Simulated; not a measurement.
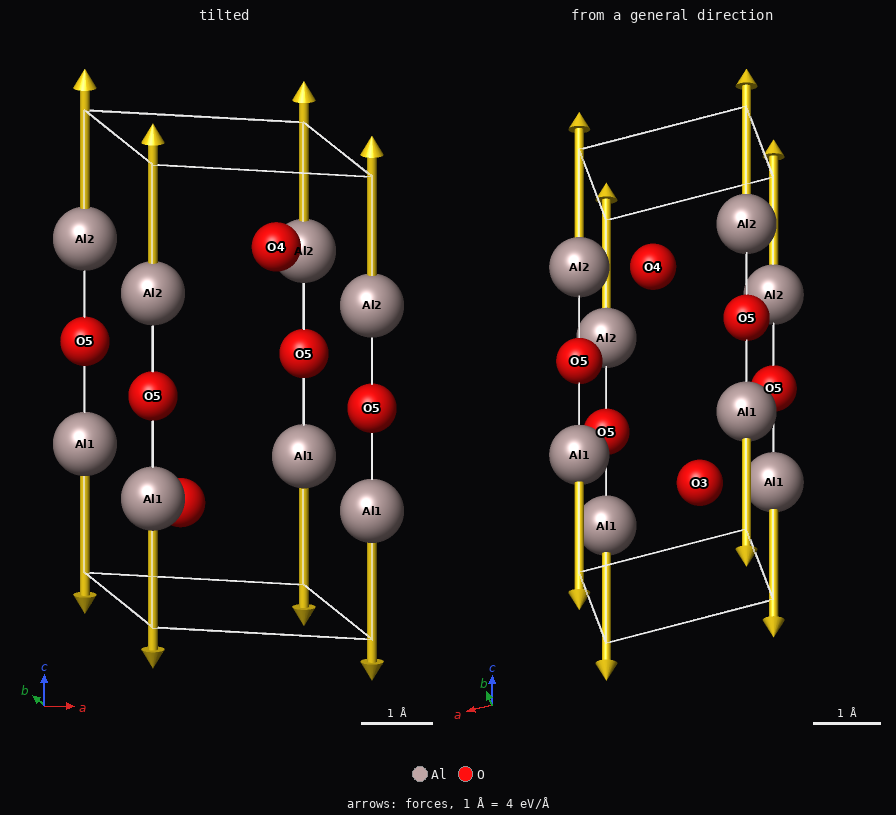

Figure: spheres-only view slightly off an axis and from a general direction. Atoms at the boundary of the simulation cell (the box) are drawn once for each face, edge or corner they touch. The arrows are the computed forces on the atoms.

System: Al$_{2}$O$_{3}$. The calculation used DFT r2SCAN, scalar-relativistic, plane waves, PAW, with wavefunction cutoff 500 eV, the zone sampled with 12×12×4 points, Gaussian smearing of 0.05 eV, no spin polarisation.

### Is this an equilibrium geometry?

No. The atoms still feel forces of up to about 8.3 eV/Å, far above a usual threshold of 0.01 to 0.03 eV/Å.

### Which atom is furthest from force balance?

Al1 and Al2, about 8.3 eV/Å.

Its origin is a structure listed in the Materials Project. The cell was then strained or its atoms displaced on purpose. It was run through an electronic-structure code as a DFT input.

A run of the r2SCAN single point behind this (5 atoms in its input) took 7.3 s of wall time on one thread of virtual AMD Turin (Zen 5), with a peak memory of 0.52 GiB. The host was shared, and the program was a development build.
